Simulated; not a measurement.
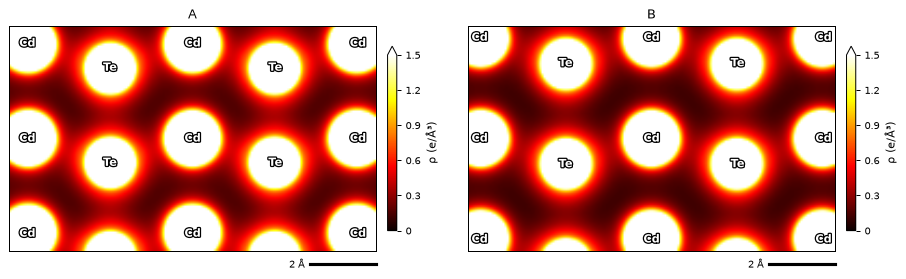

MgCdTe$_{2}$. The valence electron density of two cells that differ in size and shape, on the (010) plane of each (indices in the axes of the calculation cell), at one length scale and on one colour scale; one has 18.1 and the other 20.8 Å³ an atom.

The calculation used DFT PBE, scalar-relativistic, plane waves, PAW.

The density is the valence pseudo-density of a PAW calculation; it isn't the true density close to the nuclei.

Q: Which is the denser cell? Describe the effect of the change.

A: Panel A is the smaller cell, by 13 % in volume. From the larger cell to the smaller, Te–Te goes from 3.06 to 2.88 Å, and the density at its midpoint from 0.28 to 0.36 e/Å³; Cd–Te goes from 2.72 to 2.61 Å, and the density at its midpoint from 0.39 to 0.46 e/Å³; the pressure goes from 25 to 50 GPa.

Of two timed runs behind this (inputs of 4 atoms), the shorter took 3.6 min of wall time and the longer 4.3 min, on one thread of Arm Neoverse V2. The hosts were shared, and the program was a development build.
